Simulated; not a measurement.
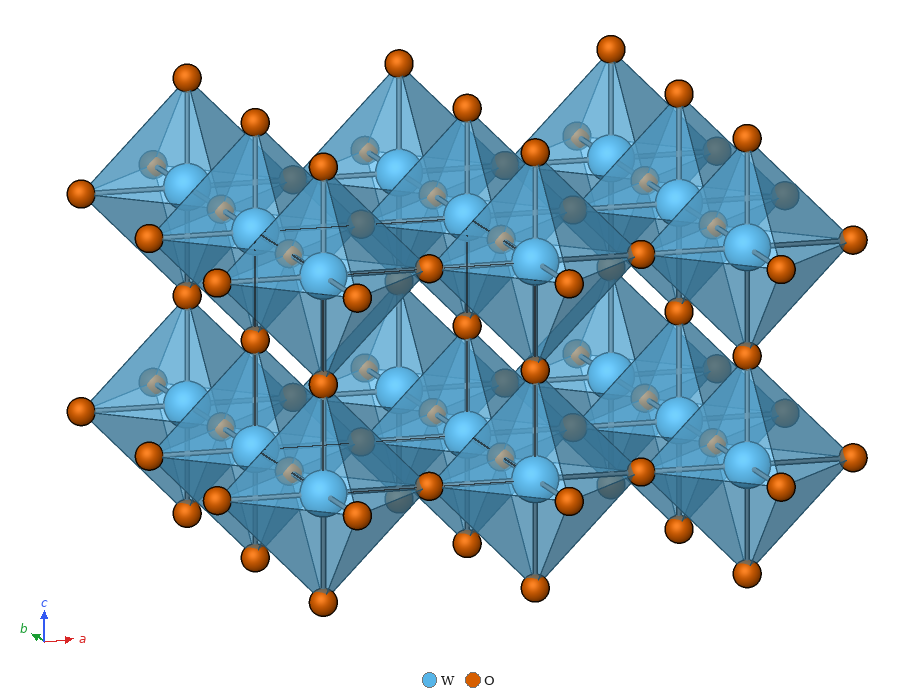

Shown here is a polyhedral view of the crystal, taken slightly off an axis. One conventional unit cell is drawn solid; the view covers 2×2×1 cells. A few atoms beyond the faces are included. Cell: a = 3.826 Å, b = 3.826 Å, c = 3.826 Å, α = 90.00°, β = 90.00°, γ = 90.00°.

- Chemical formula WO₃.
- The symmetry is that of Pm-3m (No. 221), on a primitive cubic lattice.
- Its structure type: ReO₃ type.
- Atoms per cell: 4 (1 W, 3 O).
- The polyhedra are WO6 octahedra; they share corners.
- W is linked to six O in an octahedral arrangement at about 1.9 Å. Each O has two W in a linear arrangement at about 1.9 Å.
- The bonds build a three-dimensional framework.

The model was built from a structure listed in the Materials Project. Earlier steps of the study, as a rule a relaxation of our own, may have changed the cell and positions, so they can lie some per cent off the listed ones. The program was used for an electronic-structure calculation on it.

A run of the PBE single point behind this (64 atoms in its input) took 12 s on 4 threads of Arm Neoverse N1, with a peak memory of 1.2 GiB. The host was shared with other jobs. The program was a development build.
